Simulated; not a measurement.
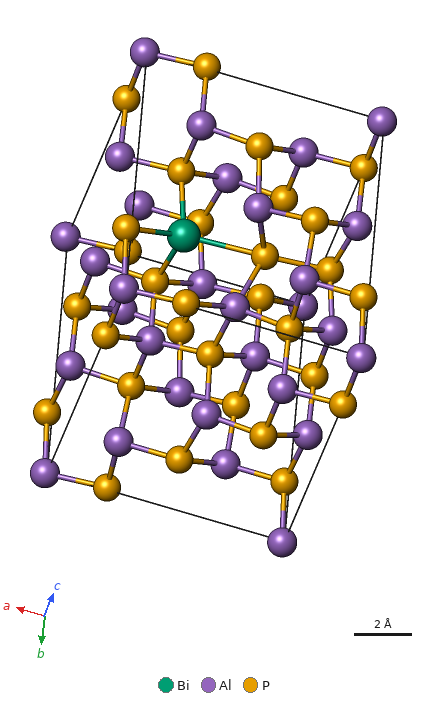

*The structure (ball-and-stick view of the cell of the calculation, seen at an oblique angle). An atom can appear more than once, as a periodic image.*

**Single-point calculation, with input and output: Al$_{14}$BiP$_{16}$ (part 1 of 2)**

Al$_{14}$BiP$_{16}$ (defect cell, 31 atoms in the cell), computed with DFT, PBEsol, plane waves, PAW, spin-polarised.

The structure derives from a Materials Project entry. Some settings of this run were made unusual or wrong on purpose.

The program's output
```
Engine: dft, x86_64-unknown-linux-gnu
Pseudopotentials: kind: paw
Pseudopotential: Bi, paw, valence charge 15, recommended cutoff 420 eV (normal), Bi.paw
Pseudopotential: Al, paw, valence charge 3, recommended cutoff 420 eV (normal), Al.paw
Pseudopotential: P, paw, valence charge 5, recommended cutoff 420 eV (normal), P.paw
Functional definition: PBEsol
  exchange = pbesol_x
  correlation = pbesol_c
Crystal: 31 atoms, lattice volume = 655.075 Å³
Basis set: ecut = 420 eV, 12839 PW (Γ), exchange–correlation on 128×128×128 points (8 copies of the dense FFT grid, shifted against one another)
Bands: 100, of which v1, the nominal top of the filled ones, is band 69 counted from 1 (68 counted from 0)
Symmetry: 2 space group operations
Space group: Cm (ITA 8), of the structure as read, at distance tolerance 8.7e-5 Å
Magnetic group: BNS 8.32 (UNI 39), of the structure as read, at distance tolerance 8.7e-5 Å
k-points: 3 of 8 (time reversal used)
Non-local potential: Bi, projectors of the file, l = 0: 2, l = 1: 2, l = 2: 2, l = 3: 2
Non-local potential: Al, projectors of the file, l = 0: 2, l = 1: 2, l = 2: 1
Non-local potential: P, projectors of the file, l = 0: 2, l = 1: 2, l = 2: 2
PAW form: soft (Blöchl's): semilocal exchange-correlation on the pseudo side does not see the compensation charge
PAW frozen core: Bi, regenerated for the run's functional, and the local potential with it (the file was generated under x = pbe(κ = 0.804, μ = 0.2195149727645171), c = pbe(β = 0.06672455060314922))
PAW frozen core: Al, regenerated for the run's functional, and the local potential with it (the file was generated under x = pbe(κ = 0.804, μ = 0.2195149727645171), c = pbe(β = 0.06672455060314922))
PAW frozen core: P, regenerated for the run's functional, and the local potential with it (the file was generated under x = pbe(κ = 0.804, μ = 0.2195149727645171), c = pbe(β = 0.06672455060314922))
PAW one-centre angular grid: Bi, 590 points (default); XC on 64 Gauss nodes
PAW one-centre angular grid: Al, 110 points (default); XC on 64 Gauss nodes
PAW one-centre angular grid: P, 110 points (default); XC on 64 Gauss nodes
Initial density: superposition of atomic densities (chi_scale 0.1, normalization cell)
Starting moments: Σ|m| = 0.38 μB on 3 of 31 sites
Initial wavefunctions: pseudopotential atomic-orbital guess
Functional: x = pbesol(κ = 0.804, μ = 0.12345679012345678), c = pbesol(β = 0.046)
SCF iter   1: F=—  HF=-31444.687523 eV  |F-HF|=—  |Δ(HF+E_count)|=         —  Δρ=2.24e-2 (↑2.23e-2 ↓2.24e-2)  dr2=2.14e1  dr2_m=1.24e-2  M=0.535 μB ∫|m|=0.551 μB  β_m=0.30  ethr=3.10e-3  ⟨swp⟩=8.7  Hψ=3297  notcnv=0  defer=80
preconditioner: auto → Resta (q_TF=auto, 2.102 Å⁻¹)  ε∞=4.7  [insulator: Δε(μ)=0.028 eV  Ē_g=8.536 eV  σ=0.020 eV  W_gap=0.51  n_scr=86 (ndim 8)  ℏωp=16.3 eV  f_vac=0.000  D(μ)=24.88/eV (n_scr^D=200)  ε∞_Penn≈4.7]
spin=Collinear: Resta preconditioning applied to the charge; magnetization (m = ρ↑ − ρ↓) channel mixes plain (no charge-response kernel on spin).
SCF iter   2: F=—  HF=-31441.056489 eV  |F-HF|=—  |Δ(HF+E_count)|=    3.63e0  Δρ=1.56e-2 (↑1.56e-2 ↓1.55e-2)  dr2=8.91e0  dr2_m=6.90e-3  M=0.563 μB ∫|m|=0.578 μB  β_m=0.30  ethr=3.10e-3  ⟨swp⟩=4.0  Hψ=1095  notcnv=0  defer=158
SCF iter   3: F=—  HF=-31438.718860 eV  |F-HF|=—  |Δ(HF+E_count)|=    2.34e0  Δρ=5.80e-3 (↑5.24e-3 ↓5.80e-3)  dr2=1.13e0  dr2_m=3.71e-3  M=0.195 μB ∫|m|=0.237 μB  β_m=0.30  ethr=3.10e-3  ⟨swp⟩=4.3  Hψ=891  notcnv=0  defer=158
SCF iter   4: F=—  HF=-31438.670988 eV  |F-HF|=—  |Δ(HF+E_count)|=   4.79e-2  Δρ=3.67e-3 (↑3.28e-3 ↓3.67e-3)  dr2=8.83e-1  dr2_m=2.70e-3  M=0.499 μB ∫|m|=0.513 μB  β_m=0.30  ethr=8.25e-4  ⟨swp⟩=3.3  Hψ=997  notcnv=0  defer=158
SCF iter   5: F=—  HF=-31438.555444 eV  |F-HF|=—  |Δ(HF+E_count)|=   1.16e-1  Δρ=2.07e-3 (↑2.07e-3 ↓2.05e-3)  dr2=1.87e-1  dr2_m=6.35e-3  M=0.771 μB ∫|m|=0.777 μB  β_m=0.30  ethr=6.44e-4  ⟨swp⟩=2.0  Hψ=510  notcnv=0  defer=158
SCF iter   6: F=—  HF=-31438.544213 eV  |F-HF|=—  |Δ(HF+E_count)|=   1.12e-2  Δρ=1.37e-3 (↑1.36e-3 ↓1.37e-3)  dr2=4.17e-3  dr2_m=1.02e-2  M=0.977 μB ∫|m|=0.982 μB  β_m=0.30  ethr=1.36e-4  ⟨swp⟩=3.2  Hψ=720  notcnv=0  defer=158
SCF iter   7: F=—  HF=-31438.554217 eV  |F-HF|=—  |Δ(HF+E_count)|=   1.00e-2  Δρ=1.09e-3 (↑1.09e-3 ↓1.05e-3)  dr2=2.14e-3  dr2_m=6.43e-3  M=1.000 μB ∫|m|=1.009 μB  β_m=0.30  ethr=3.04e-6  ⟨swp⟩=2.8  Hψ=766  notcnv=0  defer=158
Mixer restart at iter 7: flushing history
spin-set hold released at iteration 7 (site moments contracting): the magnetisation degrees of freedom join the quasi-Newton model from the next iteration; the mixer history was flushed
SCF iter   8: F=—  HF=-31438.559692 eV  |F-HF|=—  |Δ(HF+E_count)|=   5.47e-3  Δρ=8.32e-4 (↑8.21e-4 ↓8.32e-4)  dr2=1.03e-3  dr2_m=3.85e-3  M=1.000 μB ∫|m|=1.013 μB  β_m=0.65  ethr=1.56e-6  ⟨swp⟩=2.2  Hψ=764  notcnv=0  defer=158
SCF iter   9: F=—  HF=-31438.567720 eV  |F-HF|=—  |Δ(HF+E_count)|=   8.03e-3  Δρ=1.65e-4 (↑1.65e-4 ↓1.41e-4)  dr2=4.77e-4  dr2_m=9.87e-5  M=1.000 μB ∫|m|=1.030 μB  β_m=0.64  ethr=7.51e-7  ⟨swp⟩=3.7  Hψ=978  notcnv=0  defer=158
SCF iter  10: F=—  HF=-31438.567935 eV  |F-HF|=—  |Δ(HF+E_count)|=   2.16e-4  Δρ=7.67e-5 (↑3.76e-5 ↓7.67e-5)  dr2=7.55e-5  dr2_m=1.41e-5  M=1.000 μB ∫|m|=1.035 μB  β_m=0.82  ethr=3.48e-7  ⟨swp⟩=2.0  Hψ=828  notcnv=0  defer=158
SCF iter  11: F=—  HF=-31438.567953 eV  |F-HF|=—  |Δ(HF+E_count)|=   1.76e-5  Δρ=1.77e-5 (↑1.30e-5 ↓1.77e-5)  dr2=8.66e-6  dr2_m=7.67e-7  M=1.000 μB ∫|m|=1.035 μB  β_m=0.82  ethr=5.51e-8  ⟨swp⟩=2.5  Hψ=787  notcnv=0  defer=158
SCF iter  12: F=—  HF=-31438.568137 eV  |F-HF|=—  |Δ(HF+E_count)|=   1.84e-4  Δρ=3.61e-6 (↑2.67e-6 ↓3.61e-6)  dr2=3.81e-7  dr2_m=1.98e-8  M=1.000 μB ∫|m|=1.036 μB  β_m=0.87  ethr=6.32e-9  ⟨swp⟩=2.5  Hψ=960  notcnv=0  defer=158
SCF iter  13: F=—  HF=-31438.568137 eV  |F-HF|=—  |Δ(HF+E_count)|=   4.31e-8  Δρ=1.07e-6 (↑1.07e-6 ↓9.45e-7)  dr2=5.71e-8  dr2_m=1.19e-9  M=1.000 μB ∫|m|=1.036 μB  β_m=0.87  ethr=2.78e-10  ⟨swp⟩=2.7  Hψ=864  notcnv=0  defer=158
SCF iter  14: F=—  HF=-31438.568137 eV  |F-HF|=—  |Δ(HF+E_count)|=   1.79e-9  Δρ=5.71e-7 (↑2.63e-7 ↓5.71e-7)  dr2=6.39e-9  dr2_m=4.50e-10  M=1.000 μB ∫|m|=1.036 μB  β_m=0.92  ethr=4.17e-11  ⟨swp⟩=2.5  Hψ=888  notcnv=0  defer=158
SCF iter  15: F=—  HF=-31438.568137 eV  |F-HF|=—  |Δ(HF+E_count)|=   1.06e-9  Δρ=1.58e-7 (↑8.58e-8 ↓1.58e-7)  dr2=6.75e-10  dr2_m=3.79e-11  M=1.000 μB ∫|m|=1.036 μB  β_m=0.94  ethr=4.67e-12  ⟨swp⟩=2.2  Hψ=745  notcnv=0  defer=158
SCF iter  16: F=—  HF=-31438.568137 eV  |F-HF|=—  |Δ(HF+E_count)|=  8.00e-11  Δρ=6.57e-8 (↑2.74e-8 ↓6.57e-8)  dr2=1.07e-10  dr2_m=6.58e-12  M=1.000 μB ∫|m|=1.036 μB  β_m=0.95  ethr=4.93e-13 (applied; sched 1.00e-12)  ⟨swp⟩=2.2  Hψ=764  notcnv=0  defer=158
SCF iter  17: F=—  HF=-31438.568137 eV  |F-HF|=—  |Δ(HF+E_count)|=  3.64e-12  Δρ=8.41e-9 (↑8.41e-9 ↓7.87e-9)  dr2=4.33e-12  dr2_m=4.83e-14  M=1.000 μB ∫|m|=1.036 μB  β_m=0.91  ethr=7.79e-14 (applied; sched 1.00e-12)  ⟨swp⟩=2.5  Hψ=841  notcnv=0  defer=158
SCF iter  18: F=—  HF=-31438.568137 eV  |F-HF|=—  |Δ(HF+E_count)|=  3.64e-12  Δρ=2.93e-9 (↑2.27e-9 ↓2.93e-9)  dr2=3.41e-13  dr2_m=7.77e-15  M=1.000 μB ∫|m|=1.036 μB  β_m=0.95  ethr=3.16e-15 (applied; sched 1.00e-12)  ⟨swp⟩=3.3  Hψ=1086  notcnv=0  defer=158
SCF iter  19: F=—  HF=-31438.568137 eV  |F-HF|=—  |Δ(HF+E_count)|=  7.28e-12  Δρ=5.84e-10 (↑5.84e-10 ↓5.55e-10)  dr2=1.55e-14  dr2_m=2.40e-16  M=1.000 μB ∫|m|=1.036 μB  β_m=0.98  ethr=2.49e-16 (applied; sched 1.00e-12)  ⟨swp⟩=2.0  Hψ=855  notcnv=0  defer=158
SCF iter  20: F=-31438.568137 eV  HF=-31438.568137 eV  |F-HF|=3.64e-12  |Δ(HF+E_count)|=  3.64e-12  Δρ=3.61e-10 (↑2.00e-10 ↓3.61e-10)  dr2=4.39e-15  dr2_m=1.43e-16  M=1.000 μB ∫|m|=1.036 μB  ethr=1.00e-12  ⟨swp⟩=17.8  Hψ=3945  notcnv=0
SCF 1 converged in 20 iterations: F = -31438.568137 eV  dr2 = 4.39e-15
  greatest PAW one-centre occupation: 0.988 electrons in one spin orbital (limit 2), on the Bi atom at site 0 (counted from 0), in its partial waves of l = 2
```

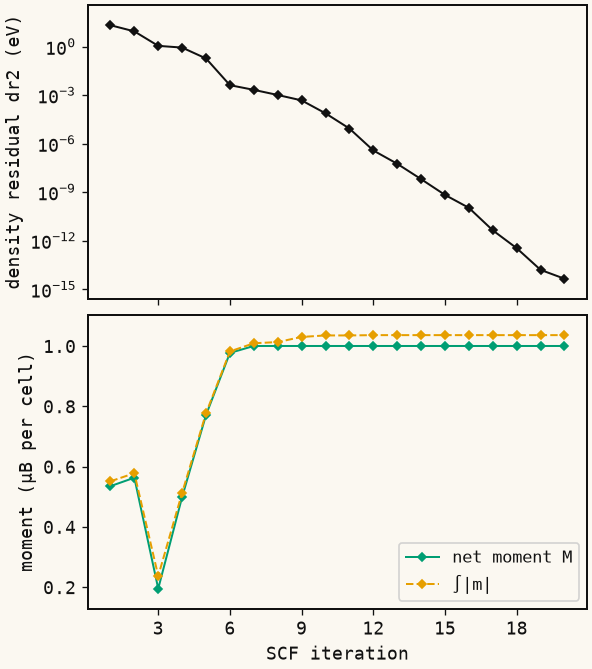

*Convergence of the self-consistent field: density residual dr2 and magnetic moment against the SCF iteration.*

The residual falls at every step. The net moment goes from 0.5 to 1.0 μB per cell.

```
SCF converged after 20 iterations
Magnetization: 1.0000 μB (69.0000 up, 68.0000 down)
Absolute magnetization: 1.0369 μB (∫|ρ↑−ρ↓|, with the PAW one-centre terms)
Spin contamination: 0.0026 ħ² per cell (⟨S²⟩ above its minimum at these occupations)
Per-site moments (μB) at R_I (Å): [(0.0009544679357244207, 1.0885492149602214), (0.004702028431459115, 0.9658539062889842), (0.0022493393548784876, 0.975702482746037), (0.0001948582116625518, 0.9698024227954533), (0.004702028431459119, 0.9658539062889839), (0.00019485821166254446, 0.9698024227954538), (0.00551317090762933, 0.9680116097423747), (0.002470913056025817, 0.977163661493646), (0.005513170907629324, 0.9680116097423749), (0.0024709130560258367, 0.977163661493646), (0.001623950810918133, 0.9661685612802755), (-0.0002760949308437777, 0.9796486614478536), (0.007943022120825477, 0.9677381724590791), (0.007943022120825403, 0.9677381724590789), (0.0016239508109182202, 0.9661685612802756), (0.0023841482551143337, 0.9747464715577292), (0.014501463826339479, 0.9788030351186013), (0.007951787726151582, 0.9779969573759467), (0.00012078186858211267, 0.9778423990876802), (0.014501463826339456, 0.9788030351186008), (0.0001207818685821437, 0.9778423990876802), (0.006981422886513887, 0.9796486614478536), (0.010736638341561874, 0.9770604460070389), (0.006981422886513963, 0.9796486614478536), (0.10946067529503112, 0.9802362872135273), (0.010736638341561905, 0.9770604460070387), (0.11859649142529083, 0.9658539062889842), (0.0005174272062100814, 0.9869890894636939), (0.019050965429882778, 0.9677381724590791), (0.01905096542988268, 0.9677381724590789), (0.11859649142529083, 0.9658539062889839)]
Free energy (F): -31438.568137 eV
Harris-Foulkes:  -31438.568137 eV  (|F-HF|=3.64e-12)
Internal energy: -31438.564865 eV  (E = F + TS)
E sigma→0 (E₀):  -31438.566501 eV
Entropy (-TS):   -0.003272 eV (-0.106 meV/atom)
Fermi energy:    5.521084 eV
--- Per-component energies (eV) ---
  E_band       = -93.679511
  E_kinetic    = 1739.274875
  E_local      = -3445.568569  (includes V_loc(G=0)·N_el)
  E_nonlocal   = 1256.768952
  E_hartree    = 1167.125171
  E_xc         = -1672.092494
  E_vxc        = -1515.831344  (∫ρ·V_xc dr)
  E_paw        = -25744.274248  (= ΣΔE_a)
  E_vpaw       = -462.573318  (= ΣTr[D̂ρ^β])
  E_aug_tail   = -0.000451  (compensation charges beyond the density's cutoff)
  E_ewald      = -4740.893338
  E_core_change = 1.095236  (= ΣΔE_core)
  E_smearing   = -0.003272  (= −TS)
  E_closure    = 0.000000  (closes the sum)
  Σ components = -31438.568137   (vs F -31438.568137, Δ=0.00e0)
```

The run behind this (31 atoms in its input) took 29 s of wall time on 4 threads of Intel Xeon Platinum 8259CL (Skylake/Cascade Lake), with a peak memory of 1.7 GiB. Launch command: `dft run input.yaml --threads 4 --pin off --max-ram 10240MiB --backend cpu --events-out ev --progress --plain --runs-dir out`. The host was shared, and the program was a development build.
